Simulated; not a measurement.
**Geometry relaxation, with input and output: Fe₂N (part 1 of 2)**

- system: Fe₂N (9 atoms in the cell)
- method: DFT PBE, scalar-relativistic, plane waves, PAW, spin-polarised

The structure derives from an entry of the Crystallography Open Database. Figures and captions count atoms from 1; the log counts them from 0 in places.

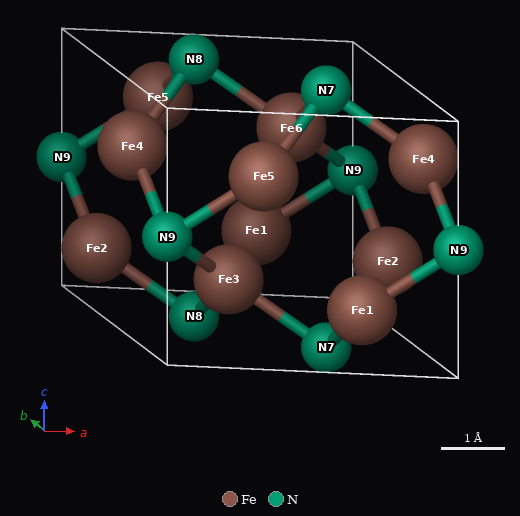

The structure as given in the input (ball-and-stick view of the cell of the calculation, seen at an oblique angle; atoms are numbered from 1 in the order of the input). Near neighbours in the crystal (not all of them lie inside the picture): Fe has 3 N at 1.91 Å; N has 6 Fe at 1.91 Å.

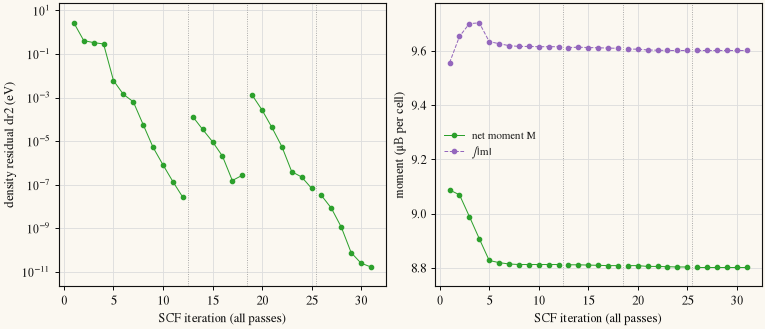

Convergence of the self-consistent field: density residual dr2 and magnetic moment against the SCF iteration. The dotted lines part the SCF passes of the relaxation: geometry steps, rejected trials and re-solves on a re-selected basis. The passes take 12, 6, 7 and 6 iterations. The net moment goes from 9.1 to 8.8 μB per cell.

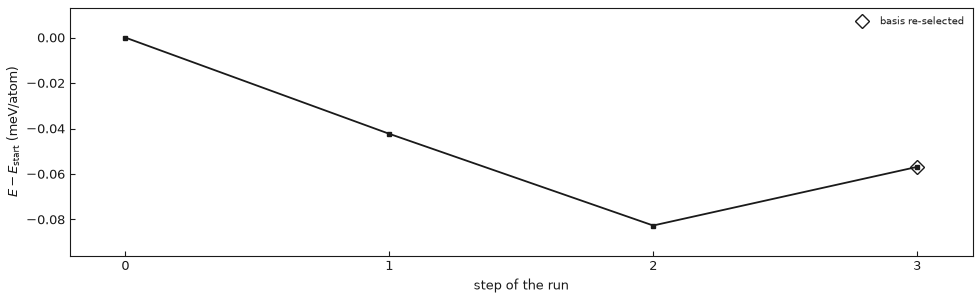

Progress of the relaxation, step by step (the first geometry is step 0 here and step 1 in the log). The energy falls by 0.1 meV per atom in 2 geometry steps. The largest force component goes from 0.029 to 0.0012 eV/Å. Pressure: −0.38 GPa at the start and 0.01 GPa at the end. No atom moves by more than 0.005 Å relative to the cell. Cell: a = b 4.738 → 4.739 Å (0.0 %), c 4.315 → 4.308 Å (−0.2 %). Volume −0.1 %. The space group stays P-31m (No. 162). A last SCF at the same geometry on a re-selected plane-wave basis shifts the energy by +0.0 meV per atom.

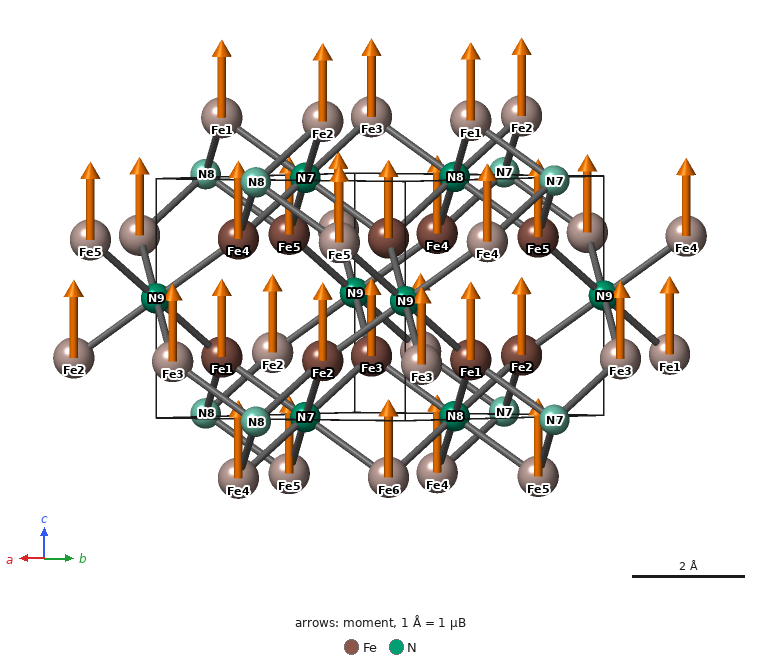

Magnetic moments of the sites as orange arrows (ball-and-stick view of the cell of the calculation, seen at an oblique angle; neighbours outside the cell are drawn fainter; atoms are numbered from 1 in the order of the input); small moments hardly show. The run is collinear, so the axis drawn is arbitrary. Site moments: all 6 Fe atoms (1.41 μB); all 3 N atoms (−0.06 μB). They are counted near the atoms and needn't add up to the moment of the cell.

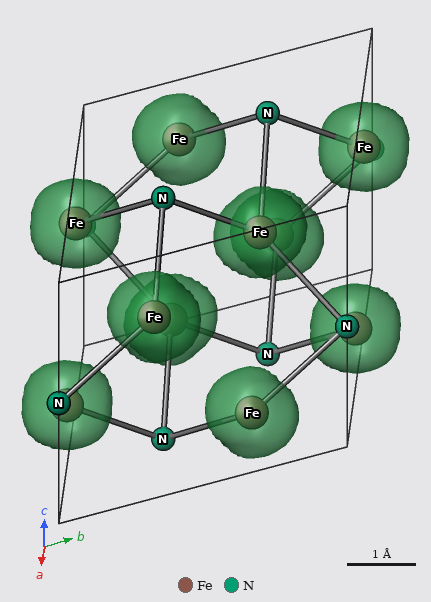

Isosurface of the spin density (up minus down) at +0.3 e/Å³ (green), seen at an oblique angle. Sticks mark near contacts. The outline is the cell set on symmetry axes. The cell of the calculation (9 atoms) carries 8.8 μB net. In a PAW calculation such maps are meaningful between the atoms, not at the nuclei.

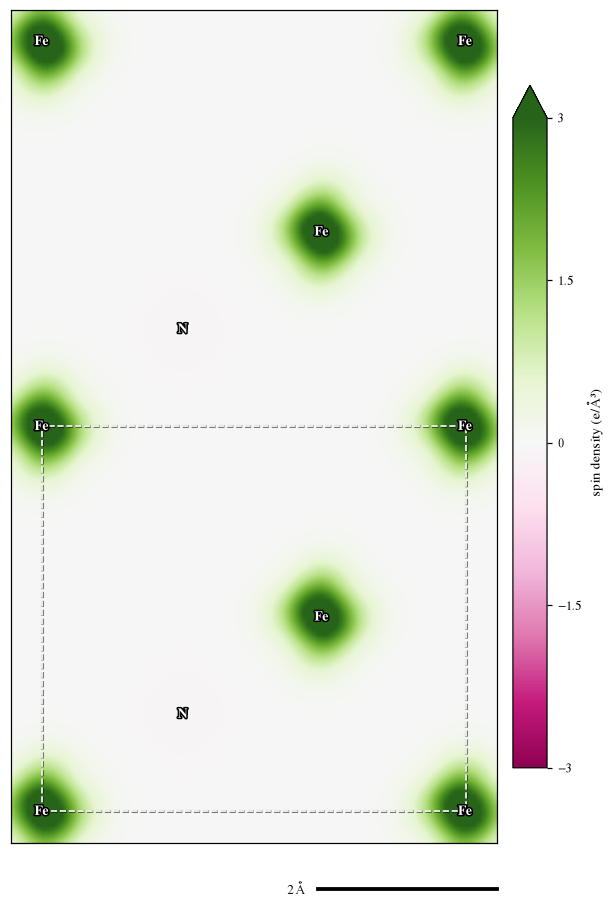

Magnetisation density (up minus down) on the (010) plane of the conventional cell. Atoms in the plane: Fe and N. The cell of the calculation (9 atoms) carries 8.8 μB net.

The input and output of the run follow.

Input file
```yaml
crystal:
  lattice:
    - [4.7375555987, 0.0, 0.0]
    - [-2.3687777994, 4.1028435004, 0.0]
    - [0.0, 0.0, 4.3147846306]
  atoms:
    - { symbol: Fe, position: [0.6690580432, 0.0, 0.2482822181], spin: 1.58 }
    - { symbol: Fe, position: [0.0, 0.6690580432, 0.2482822181], spin: 1.58 }
    - { symbol: Fe, position: [0.3309419568, 0.3309419568, 0.2482822181], spin: 1.58 }
    - { symbol: Fe, position: [0.0, 0.3309419568, 0.7517177819], spin: 1.58 }
    - { symbol: Fe, position: [0.3309419568, 0.0, 0.7517177819], spin: 1.58 }
    - { symbol: Fe, position: [0.6690580432, 0.6690580432, 0.7517177819], spin: 1.58 }
    - { symbol: "N", position: [0.6666666667, 0.3333333333, 0.0] }
    - { symbol: "N", position: [0.3333333333, 0.6666666667, 0.0] }
    - { symbol: "N", position: [0.0, 0.0, 0.5] }
basis:
  ecutwfc: 420
kpoints:
  mp_grid: { grid: [9, 9, 8] }
hamiltonian:
  xc: pbe
scf:
  occupations: { method: gaussian, width: 0.1 }
output:
  forces: true
  stress: true
  eigenvalues: true
  populations: true
  write_density: true
  write_potential: true
  elf: true
  volumetric_format: npy
magnetization:
  spin_polarized: true
relax:
  adjacent_minimum: "off"
  f_tol: 0.005
  max_steps: 80
  cell: { stress_tol: 0.05 }
```

Run as:
```bash
dft run input.yaml --threads 2 --pin off --max-ram 5120MiB --backend cpu --events-out ev --progress --plain --runs-dir out
```

The program's output
```
Engine: dft, aarch64-unknown-linux-gnu
Pseudopotentials: kind: paw
Pseudopotential: Fe, paw, valence charge 16, recommended cutoff 420 eV (normal), Fe.paw
Pseudopotential: N, paw, valence charge 5, recommended cutoff 420 eV (normal), N.paw
Functional definition: PBE
  parameter kappa = 0.804
  parameter beta = 0.06672455060314922
  exchange = pbe_x(kappa = kappa, mu = beta*pi^2/3)
  correlation = pbe_c(beta = beta)
Crystal: 9 atoms, lattice volume = 83.868 Å³
Basis set: ecut = 420 eV, 1629 PW (Γ), exchange–correlation on 64×64×60 points (8 copies of the dense FFT grid, shifted against one another)
Bands: 73, of which v1, the nominal top of the filled ones, is band 56 counted from 1 (55 counted from 0)
Symmetry: 12 space group operations
Space group: P-31m (ITA 162), of the structure as read, at distance tolerance 4.4e-5 Å
Magnetic group: BNS 162.73 (UNI 1303), of the structure as read, at distance tolerance 4.4e-5 Å
k-points: 81 of 648
Non-local potential: Fe, projectors of the file, l = 0: 3, l = 1: 2, l = 2: 3, l = 3: 1
Non-local potential: N, projectors of the file, l = 0: 2, l = 1: 2, l = 2: 1
PAW form: soft (Blöchl's): semilocal exchange-correlation on the pseudo side does not see the compensation charge
PAW one-centre angular grid: Fe, 590 points (default); XC on 64 Gauss nodes
PAW one-centre angular grid: N, 110 points (default); XC on 64 Gauss nodes
Initial density: superposition of atomic densities (chi_scale 0.1, normalization cell, long waves kept (reshape's long-wave potential 0.02 eV rms))
Starting moments: Σ|m| = 9.48 μB on 6 of 9 sites
Initial wavefunctions: pseudopotential atomic-orbital guess
Functional: x = pbe(κ = 0.804, μ = 0.2195149727645171), c = pbe(β = 0.06672455060314922)
iter 1 solved again at ethr=2.42e-3 eV; its pass at ethr=3.10e-3 eV (dr2=2.68e0 eV) is discarded
SCF iter   1: F=—  HF=-28028.788101 eV  |F-HF|=—  |Δ(HF+E_count)|=         —  Δρ=5.49e-2 (↑3.84e-2 ↓5.49e-2)  dr2=2.70e0  dr2_m=5.00e-1  M=9.087 μB ∫|m|=9.556 μB  β_m=0.30  ethr=2.42e-3  ⟨swp⟩=1.8  Hψ=48902  notcnv=0
Mixer restart at iter 1: flushing history
preconditioner: auto → Kerker (q_TF=auto, 2.859 Å⁻¹)  [metal: Δε(μ)=0.002 eV  Ē_g=8.105 eV  σ=0.100 eV  W_gap=0.01  n_scr=26 (ndim 8)  ℏωp=32.2 eV  f_vac=0.000  D(μ)=8.25/eV (n_scr^D=94)]
spin=Collinear: Kerker preconditioning applied to the charge; magnetization (m = ρ↑ − ρ↓) channel mixes plain (no charge-response kernel on spin).
SCF iter   2: F=—  HF=-28029.438794 eV  |F-HF|=—  |Δ(HF+E_count)|=   6.51e-1  Δρ=2.98e-2 (↑2.98e-2 ↓2.61e-2)  dr2=4.12e-1  dr2_m=3.27e-1  M=9.069 μB ∫|m|=9.653 μB  β_m=0.43  ethr=2.42e-3  ⟨swp⟩=2.0  Hψ=14420  notcnv=0  defer=1
SCF iter   3: F=—  HF=-28033.059391 eV  |F-HF|=—  |Δ(HF+E_count)|=    3.62e0  Δρ=2.00e-2 (↑2.00e-2 ↓1.04e-2)  dr2=3.33e-1  dr2_m=8.92e-2  M=8.989 μB ∫|m|=9.700 μB  β_m=0.70  ethr=3.71e-4  ⟨swp⟩=2.4  Hψ=19079  notcnv=0  defer=1030
SCF iter   4: F=—  HF=-28034.964334 eV  |F-HF|=—  |Δ(HF+E_count)|=    1.90e0  Δρ=1.27e-2 (↑1.27e-2 ↓7.54e-3)  dr2=2.89e-1  dr2_m=1.08e-2  M=8.907 μB ∫|m|=9.703 μB  β_m=0.74  ethr=3.00e-4  ⟨swp⟩=2.0  Hψ=18450  notcnv=0  defer=1030
SCF iter   5: F=—  HF=-28035.177524 eV  |F-HF|=—  |Δ(HF+E_count)|=         —  Δρ=1.92e-3 (↑1.73e-3 ↓1.92e-3)  dr2=6.06e-3  dr2_m=5.86e-4  M=8.827 μB ∫|m|=9.634 μB  β_m=0.74  ethr=2.61e-4  ⟨swp⟩=2.5  Hψ=20973  notcnv=0  defer=1042
Mixer restart at iter 5: flushing history
SCF iter   6: F=—  HF=-28035.180783 eV  |F-HF|=—  |Δ(HF+E_count)|=   3.26e-3  Δρ=1.04e-3 (↑1.04e-3 ↓1.02e-3)  dr2=1.40e-3  dr2_m=1.64e-4  M=8.819 μB ∫|m|=9.626 μB  β_m=0.87  ethr=5.46e-6  ⟨swp⟩=2.0  Hψ=15410  notcnv=0  defer=1042
SCF iter   7: F=—  HF=-28035.181222 eV  |F-HF|=—  |Δ(HF+E_count)|=   4.39e-4  Δρ=5.17e-4 (↑4.70e-4 ↓5.17e-4)  dr2=6.43e-4  dr2_m=5.69e-6  M=8.814 μB ∫|m|=9.619 μB  β_m=0.72  ethr=1.26e-6  ⟨swp⟩=2.8  Hψ=21468  notcnv=0  defer=1042
SCF iter   8: F=—  HF=-28035.181084 eV  |F-HF|=—  |Δ(HF+E_count)|=   1.37e-4  Δρ=1.87e-4 (↑1.87e-4 ↓1.19e-4)  dr2=5.70e-5  dr2_m=1.46e-6  M=8.812 μB ∫|m|=9.616 μB  β_m=0.69  ethr=5.79e-7  ⟨swp⟩=2.6  Hψ=21037  notcnv=0  defer=1042
SCF iter   9: F=—  HF=-28035.181095 eV  |F-HF|=—  |Δ(HF+E_count)|=   1.06e-5  Δρ=4.36e-5 (↑4.36e-5 ↓3.58e-5)  dr2=5.16e-6  dr2_m=1.40e-7  M=8.812 μB ∫|m|=9.616 μB  β_m=0.85  ethr=5.14e-8  ⟨swp⟩=2.0  Hψ=15019  notcnv=0  defer=1042
SCF iter  10: F=—  HF=-28035.181096 eV  |F-HF|=—  |Δ(HF+E_count)|=   1.27e-6  Δρ=1.95e-5 (↑1.75e-5 ↓1.95e-5)  dr2=8.13e-7  dr2_m=6.66e-9  M=8.812 μB ∫|m|=9.615 μB  β_m=0.92  ethr=4.65e-9  ⟨swp⟩=2.0  Hψ=16247  notcnv=0  defer=1042
SCF iter  11: F=—  HF=-28035.181096 eV  |F-HF|=—  |Δ(HF+E_count)|=   1.09e-7  Δρ=6.25e-6 (↑5.56e-6 ↓6.25e-6)  dr2=1.38e-7  dr2_m=4.75e-10  M=8.812 μB ∫|m|=9.615 μB  β_m=0.85  ethr=7.32e-10  ⟨swp⟩=2.1  Hψ=15276  notcnv=0  defer=1042
SCF iter  12: F=-28035.181096 eV  HF=-28035.181096 eV  |F-HF|=1.94e-8  |Δ(HF+E_count)|=   1.82e-8  Δρ=3.45e-6 (↑2.67e-6 ↓3.45e-6)  dr2=2.64e-8  dr2_m=3.69e-10  M=8.812 μB ∫|m|=9.615 μB  ethr=9.01e-11  ⟨swp⟩=11.6  Hψ=78166  notcnv=0
SCF 1 converged in 12 iterations: F = -28035.181096 eV  dr2 = 2.64e-8
  greatest PAW one-centre occupation: 1.002 electrons in one spin orbital (limit 2), on the Fe atom at site 4 (counted from 0), in its partial waves of l = 1
relax step   1: F+E_penalty+E_count = -28035.18109582 eV  Δ(F+E_penalty+E_count) = +0.000e0 eV  max|allowed force component| = 2.904e-2 eV/Å  Δτ_max = 0.0000 Å  P = -0.376 GPa  Ω = 83.868 Å³  (12 SCF iters, dr2 threshold 1.00e-7 eV, accepted)
Crystal: 9 atoms, lattice volume = 83.821 Å³
Initial density: handed on by an earlier stage of this run
Starting moments: Σ|m| = 9.48 μB on 6 of 9 sites; this step starts from the density that it was given
Initial wavefunctions: those handed on with the density
iter 1 solved again at ethr=1.23e-7 eV; its pass at ethr=3.10e-3 eV (dr2=1.37e-4 eV) is discarded
SCF iter   1: F=—  HF=-28035.181499 eV  |F-HF|=—  |Δ(HF+E_count)|=         —  Δρ=2.68e-4 (↑2.68e-4 ↓1.84e-4)  dr2=1.34e-4  dr2_m=8.39e-6  M=8.811 μB ∫|m|=9.612 μB  β_m=0.65  ethr=1.23e-7  ⟨swp⟩=3.0  Hψ=45218  notcnv=0
preconditioner: auto → Kerker (q_TF=auto, 2.199 Å⁻¹)  [metal: Δε(μ)=0.001 eV  Ē_g=8.106 eV  σ=0.100 eV  W_gap=0.01  n_scr=20 (ndim 8)  ℏωp=32.2 eV  f_vac=0.000  D(μ)=8.37/eV (n_scr^D=106)]
spin=Collinear: Kerker preconditioning applied to the charge; magnetization (m = ρ↑ − ρ↓) channel mixes plain (no charge-response kernel on spin).
SCF iter   2: F=—  HF=-28035.181464 eV  |F-HF|=—  |Δ(HF+E_count)|=   3.52e-5  Δρ=1.24e-4 (↑1.24e-4 ↓1.15e-4)  dr2=3.47e-5  dr2_m=1.35e-6  M=8.811 μB ∫|m|=9.613 μB  β_m=0.44  ethr=1.21e-7  ⟨swp⟩=2.0  Hψ=16592  notcnv=0
SCF iter   3: F=—  HF=-28035.181469 eV  |F-HF|=—  |Δ(HF+E_count)|=   4.93e-6  Δρ=6.07e-5 (↑6.07e-5 ↓5.59e-5)  dr2=9.41e-6  dr2_m=1.26e-6  M=8.810 μB ∫|m|=9.612 μB  β_m=0.60  ethr=3.12e-8  ⟨swp⟩=2.5  Hψ=18887  notcnv=0
SCF iter   4: F=—  HF=-28035.181475 eV  |F-HF|=—  |Δ(HF+E_count)|=   5.92e-6  Δρ=4.16e-5 (↑1.32e-5 ↓4.16e-5)  dr2=2.06e-6  dr2_m=2.52e-7  M=8.809 μB ∫|m|=9.611 μB  β_m=0.72  ethr=8.48e-9  ⟨swp⟩=2.0  Hψ=16009  notcnv=0
SCF iter   5: F=—  HF=-28035.181477 eV  |F-HF|=—  |Δ(HF+E_count)|=   1.88e-6  Δρ=1.67e-5 (↑1.56e-5 ↓1.67e-5)  dr2=1.55e-7  dr2_m=1.58e-7  M=8.808 μB ∫|m|=9.610 μB  β_m=0.85  ethr=1.85e-9  ⟨swp⟩=2.5  Hψ=21762  notcnv=0
SCF iter   6: F=-28035.181477 eV  HF=-28035.181477 eV  |F-HF|=2.39e-7  |Δ(HF+E_count)|=   1.95e-7  Δρ=1.10e-5 (↑1.10e-5 ↓9.92e-6)  dr2=2.68e-7  dr2_m=7.74e-10  M=8.808 μB ∫|m|=9.609 μB  ethr=1.40e-10  ⟨swp⟩=6.0  Hψ=74496  notcnv=0
SCF 2 converged in 6 iterations: F = -28035.181477 eV  dr2 = 2.68e-7
  greatest PAW one-centre occupation: 1.002 electrons in one spin orbital (limit 2), on the Fe atom at site 3 (counted from 0), in its partial waves of l = 1
relax step   2: F+E_penalty+E_count = -28035.18147686 eV  Δ(F+E_penalty+E_count) = -3.810e-4 eV  max|allowed force component| = 2.332e-2 eV/Å  Δτ_max = 0.0008 Å  P = -0.203 GPa  Ω = 83.821 Å³  energy of the carried Pulay correction = +1.335e-4 eV  (6 SCF iters, dr2 threshold 7.17e-7 eV, accepted)
Crystal: 9 atoms, lattice volume = 83.785 Å³
iter 1 solved again at ethr=1.21e-6 eV; its pass at ethr=3.10e-3 eV (dr2=1.34e-3 eV) is discarded
```

The PBE cell relaxation behind this (9 atoms in its input) took 3.2 min (wall time) on 2 threads of Arm Neoverse V2, with a peak memory of 0.95 GiB. The host was shared, and the program was a development build.
